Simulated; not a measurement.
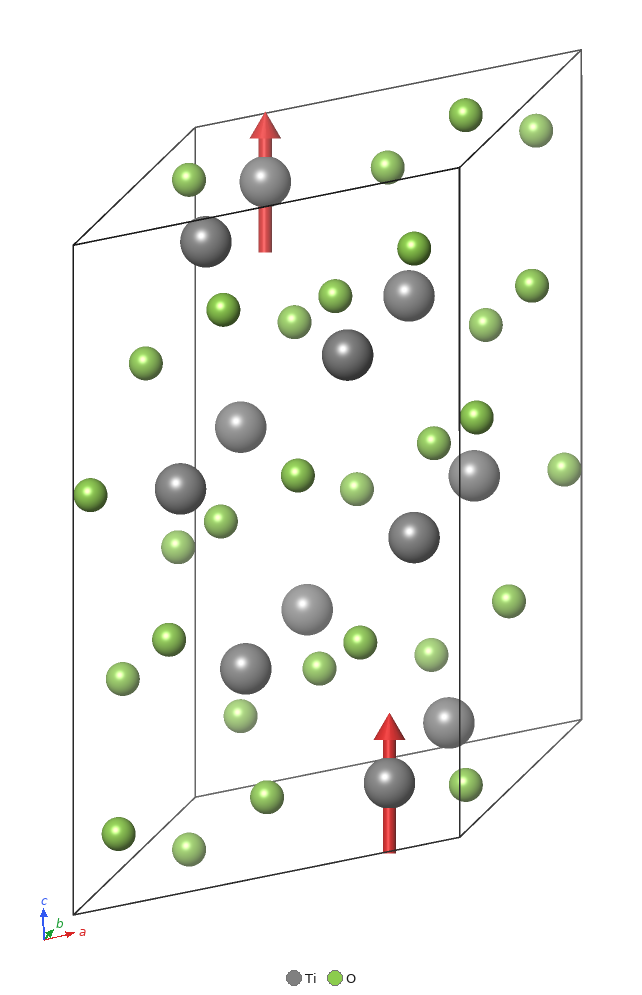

An orthographic spheres-only view of the structure, slightly off an axis. Lines trace the edges of the simulation cell. Arrows are the site magnetic moments above 0.25 μB (those induced on non-metal atoms are left out); longer means larger, and red and blue are up and down (without spin-orbit coupling the axis itself is arbitrary).

This is the state reached for Ti$_{6}$O$_{11}$. Method used: unnamed code, DFT PBE, scalar-relativistic, plane waves, PAW. It ran with a basis cut at 420 eV, an 8×6×4 mesh of k-points, Gaussian smearing of 0.1 eV, collinear spins.

Q: Name the magnetic order and give the moments.

A: Ferromagnetic (within this cell). Site moments: 2 Ti +0.3 μB. The net spin moment of the whole cell is 2.5 μB, including what lies between the atoms and on sites without an arrow.

Starting structure: a structure listed in the Materials Project. Relaxation method: DFT PBE, scalar-relativistic, plane waves, PAW.

Time and hardware: the PBE cell relaxation behind this (34 atoms in its input) took 43 min on 8 threads of Arm Neoverse V1, with a peak memory of 8.9 GiB. The host was shared with other jobs. The program was a development build.
